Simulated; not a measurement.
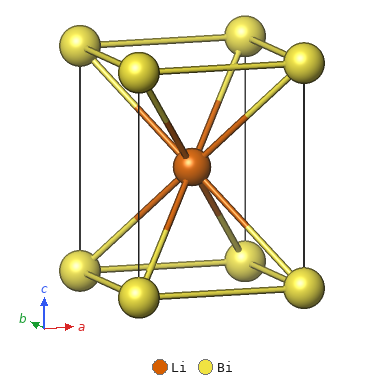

System: LiBi, space group P4/mmm (No. 123). The picture shows the conventional cell.

The given structure:
```cif
data_structure
_symmetry_space_group_name_H-M 'P 1'
_symmetry_Int_Tables_number 1
_cell_length_a 3.3206
_cell_length_b 3.3206
_cell_length_c 4.3198
_cell_angle_alpha 90.000
_cell_angle_beta 90.000
_cell_angle_gamma 90.000
_cell_volume 47.63
loop_
_atom_site_label
_atom_site_type_symbol
_atom_site_fract_x
_atom_site_fract_y
_atom_site_fract_z
_atom_site_occupancy
Li1 Li 0.50000 0.50000 0.50000 1
Bi1 Bi 0.00000 0.00000 0.00000 1
```

Computed with an electronic-structure code: periodic Kohn-Sham DFT of a crystal at fixed atoms, scaled to the stated factor times the given cell; pressure positive in compression. Level: r2SCAN, no spin-orbit coupling.

```
       setting            value
        method  frozen-core PAW
    relativity           scalar
        k mesh          10×10×8
   occupations      Fermi–Dirac
smearing width          0.03 eV
   wave cutoff           500 eV
       PAW set           soft_2
```

V(given) is 23.82 Å³/atom.

Describe the result: the pressure and largest field gradient Vzz against V/V(given). The V/V(given) takes the values 0.941, 0.970, 1.000, 1.030, 1.060.

The pressure falls from 2.990 GPa at V/V(given) 0.941 to −1.810 GPa at 1.060, and changes sign near 1.006. The largest field gradient Vzz rises from −45.625 1e21 V/m² at V/V(given) 0.941 to −44.582 1e21 V/m² at 1.060. The volume at zero pressure from a fit of the pressures is 23.9 Å³/atom. The bulk modulus from that fit is 38.9 GPa.

```tsv
V/V(given)	pressure (GPa)	largest field gradient Vzz (1e21 V/m²)
0.941	2.990	-45.625
0.970	1.503	-45.630
1.000	0.215	-45.373
1.030	-0.879	-44.973
1.060	-1.810	-44.582
```

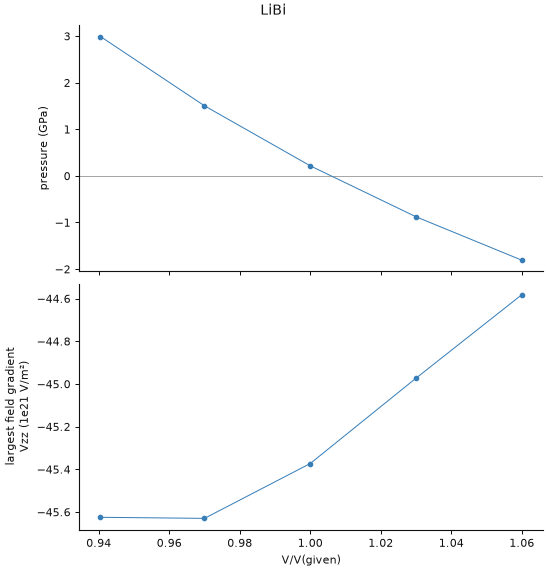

Note: PAW files made with PBE; field gradient without spin-orbit coupling on heavy atoms; no gap: field gradients move with the k mesh; no spin-orbit coupling on heavy atoms; shape and atomic fractions are frozen while scaling, which makes layered, chain and framework solids too stiff.

Run times: 5 timed runs behind this (inputs of 2 atoms) took 10 to 26 s of wall time each (median 12 s), on one thread (processor not recorded). The program was a development build.
